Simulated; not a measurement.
The cell below is YCl (R-3m, No. 166). Source of the atomic positions: a calculation's input that goes back to an entry of the Crystallography Open Database (an earlier step may have relaxed or displaced it).

Space group R-3m:H (No. 166). a = 3.752 Å, b = 3.752 Å, c = 27.525 Å, α = 90.00°, β = 90.00°, γ = 120.00°
```csv
atom,site,symmetry,x,y,z
Y,6c,3m,0.0000,0.0000,0.2168
Cl,6c,3m,0.3333,0.6667,0.0550
```

Hard-sphere model; van der Waals radii (Alvarez): Y 2.75 Å, Cl 1.82 Å.

### Find the largest hole by geometry, and further ones that a grid search gives (radius above 0.15 Å; smaller ones may be missed, and maxima closer than 0.25 Å are merged).

```tsv
hole	site	x, y, z	radius (Å)	nearest atoms	shape
V1	3a	0.333, 0.667, 0.667	0.82	6 Cl (then 6 Y)	octahedral
```

Nearest atoms are those whose sphere lies within 0.15 Å of the hole's sphere; in brackets, those within 0.5 Å. The largest sphere that fits anywhere has a diameter of 1.64 Å; the largest that can travel through the crystal, about 0.3 Å.

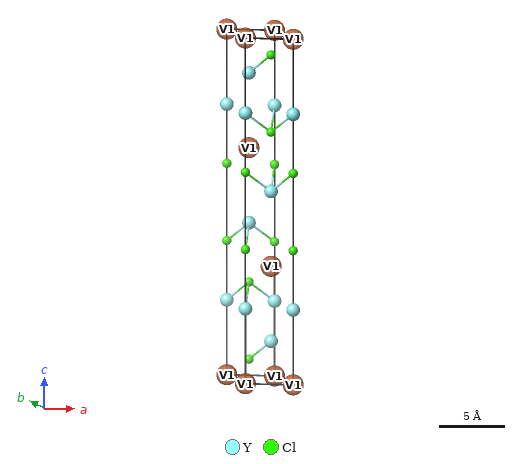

Translucent spheres (V1) fill the 1 hole listed first by a grid search for holes with a radius above 0.15 Å (the largest is sure; smaller ones may be missed, and maxima closer than 0.25 Å are merged) at their true size; atoms are drawn smaller than their model radii. View slightly off an axis.

Run time: the run behind this (4 atoms in its input) took 68 s (wall time) on one thread (processor not recorded). The program was a development build.
